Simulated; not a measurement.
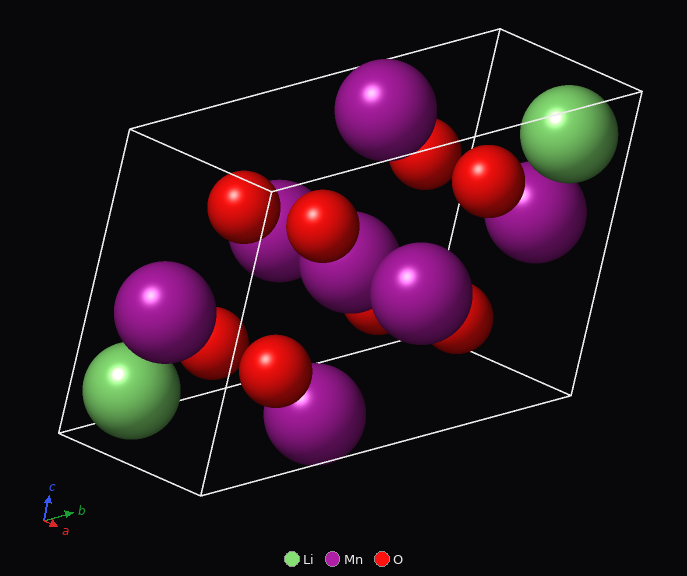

We look at a spheres-only model of the crystal slightly off an axis. The lines enclose the simulation cell; boundary atoms appear with their images.

```
CELL_PARAMETERS angstrom
0.00000 4.15328 4.15328
4.15328 0.00000 4.15328
4.15328 4.15328 0.00000
ATOMIC_POSITIONS crystal
Li 0.12500 0.12500 0.12500
Li 0.87500 0.87500 0.87500
Mn 0.50000 0.50000 0.50000
Mn 0.00000 0.50000 0.50000
Mn 0.50000 0.50000 0.00000
Mn 0.50000 0.00000 0.50000
O 0.26320 0.26320 0.26320
O 0.28960 0.73680 0.73680
O 0.26320 0.26320 0.71040
O 0.73680 0.28960 0.73680
O 0.71040 0.26320 0.26320
O 0.73680 0.73680 0.73680
O 0.26320 0.71040 0.26320
O 0.73680 0.73680 0.28960
```

Method used: unnamed code, DFT, PAW plane waves, PBE+U. It ran with wavefunction cutoff 420 eV, a 5×5×5 k-point mesh, Fermi-Dirac smearing of 0.1 eV, U_eff = 4.49 eV on Mn d, collinear spins. The state is ferromagnetic.

**What net charge does each kind of atom have (Bader)?**

Li +0.89 e; Mn +1.82 e; O -1.13 e.

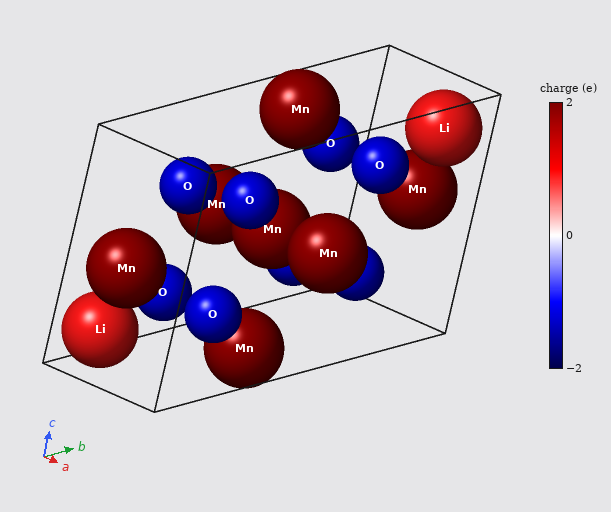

The atoms coloured by those charges.

The picture shows a structure as deposited in the Crystallography Open Database, scaled to 103.2 % of the listed volume; the geometry isn't optimised. It was run through an electronic-structure code as a DFT input.

At this level of theory the cell isn't at rest (compressed, at 7 GPa), so its distances can differ from those at equilibrium, the more so the softer the solid, and its magnetic state may change on relaxation.

Timing: the run behind this (14 atoms in its input) took 91 s on 2 threads (processor not recorded). The program was a development build.
